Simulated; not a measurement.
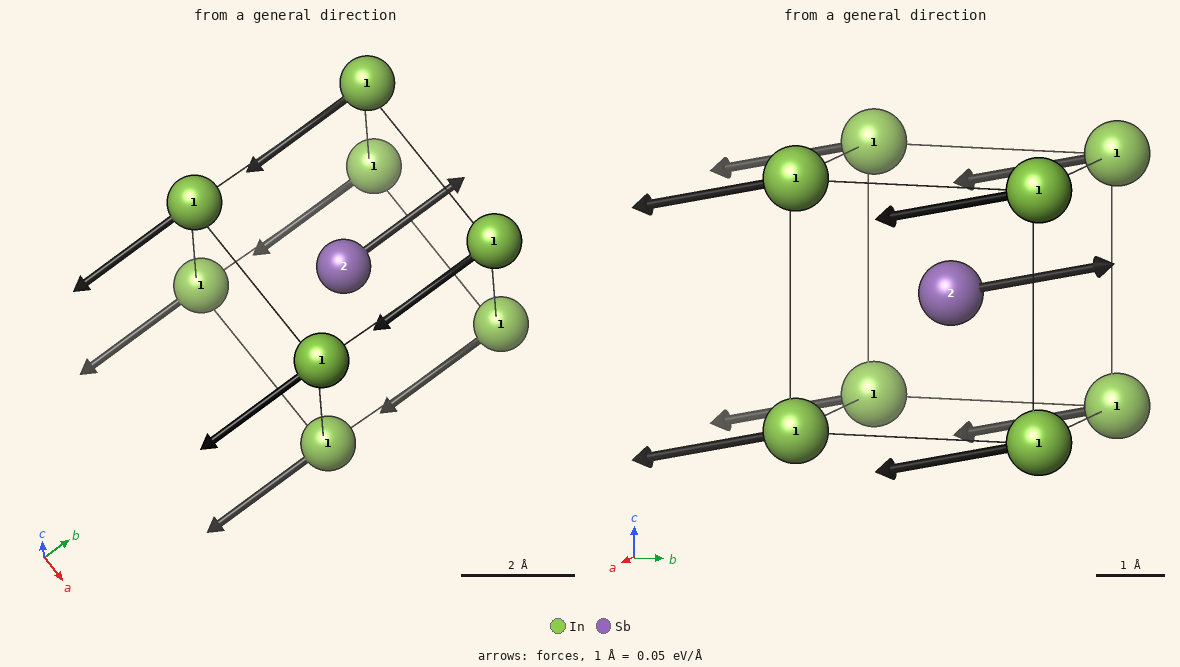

Shown here is a spheres-only view of the crystal, taken from two general directions. The simulation cell is drawn as a box. The arrows are the computed forces on the atoms.

System: InSb. Method used: DFT PBE, scalar-relativistic, plane waves, PAW. It ran with a kinetic-energy cutoff of 420 eV, 10×10×10 k-mesh, Gaussian smearing of 0.1 eV, no spin polarisation.

Could this be the end point of a relaxation?

No. The atoms still feel forces of up to about 0.11 eV/Å, above a usual threshold of 0.01 to 0.03 eV/Å.

Name the atom under the greatest force.

In1 and Sb2, about 0.11 eV/Å.

The starting point was a structure listed in the Materials Project. The cell was then strained or its atoms displaced on purpose. The program was used for an electronic-structure calculation on it.

The PBE single point behind this (2 atoms in its input) needed 61 s of wall time on one thread (processor not recorded). The program was a development build.
